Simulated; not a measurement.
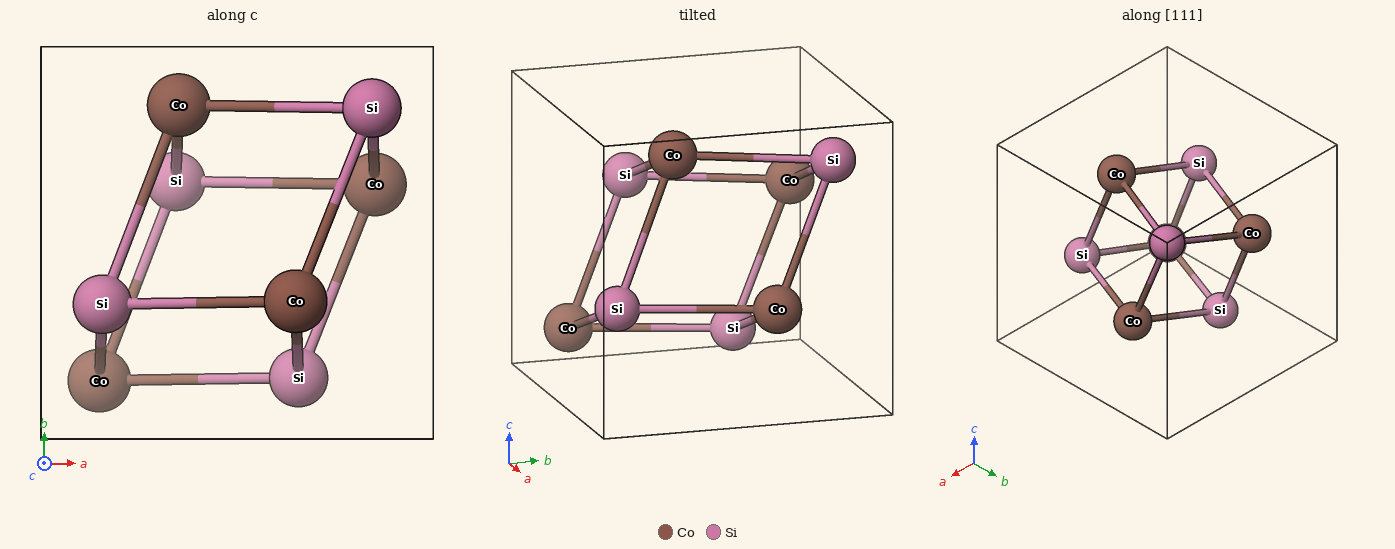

Ball-and-stick representation of a periodic structure, projected along the c axis, slightly off an axis and along [111]. The conventional unit cell is drawn as a box.

Q: What is the formula unit?

A: CoSi. The cell holds 4 Co, 4 Si, counting shared atoms by their share.

Q: Lattice type?

A: Primitive cubic.

Q: Give the space group.

A: P2_13 (No. 198), with Co on 4a and Si on 4a.

Q: Describe the connectivity.

A: The bonds build a three-dimensional framework.

The cell started as a structure as deposited in the Crystallography Open Database. The cell was then strained or its atoms displaced on purpose. It was run through an electronic-structure code as a DFT input.

Timing: the PBE single point behind this (8 atoms in its input) needed 14 s (wall time) on 2 threads of Intel Xeon at 2.7 GHz, with a peak memory of 0.52 GiB. The host was shared, and the program was a development build.
